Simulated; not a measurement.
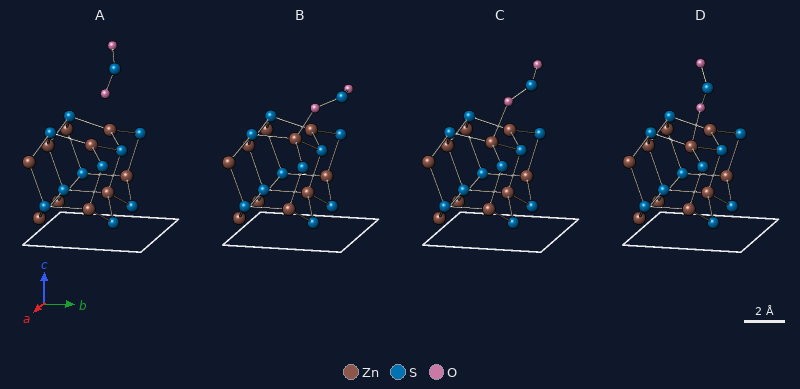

4 geometries from one constrained relaxation of a slab of composition Zn₈S₉O₂ (cut from the P6_3mc phase), in shuffled order. The picture is a ball-and-stick view of the cell of the calculation, outlined in the plane, without the vacuum (origin shifted), seen slightly off an axis.

Case: 1 SO2 a cell, upright, over a bridge Zn-Zn site. The slab is the (1 0 0) face of ZnS with SO2 on it. 8 atoms are held fixed.

Method: DFT PBE+D3(BJ), scalar-relativistic, plane waves, PAW. (plane-wave cutoff 420 eV; k-point mesh 2 × 3 × 1; occupations gaussian; smearing width 0.05 eV; no spin polarisation; dipole correction; atoms relaxed in a fixed cell; force threshold 0.04 eV/Å; at most 100 steps)

Question: Put them in the order of the run, from the start to the converged end.

Answer: D, A, C, B. They are steps 0, 9, 18, 31, at +2.527 eV per cell of the calculation, +0.528 eV per cell of the calculation, +0.286 eV per cell of the calculation relative to the last. Over 30 accepted moves (31 points after the start) the energy falls by 2.527 eV per cell of the calculation. The largest force component goes from 7.7 to 0.03 eV/Å. 1 step only repeated the SCF at the same geometry. The largest move is that of an O atom, 2.81 Å at 65° to the normal (−c side). By element the largest moves are O 2.81 Å, S 2.38 Å, Zn 0.47 Å. The cell stays as it was. Some distances before and after: S–S 4.459 → 2.697 Å, O–Zn 2.484 → 2.093 Å, O–S 1.346 → 1.501 Å, O–S 1.346 → 1.458 Å. Among the angles between lasting bonds that change: Zn–S–Zn 94.9° → 107.0°, Zn–S–Zn 97.9° → 106.8°, Zn–S–Zn 97.9° → 106.4°. Cost: 6 min on 4 threads of Intel(R) Xeon(R) Platinum 8488C (Sapphire Rapids), on a shared host, peak memory 2.2 GiB.

Limits of the set-up: the periodic images lie only 6.2 Å apart, so the values are limited by the cell's size.
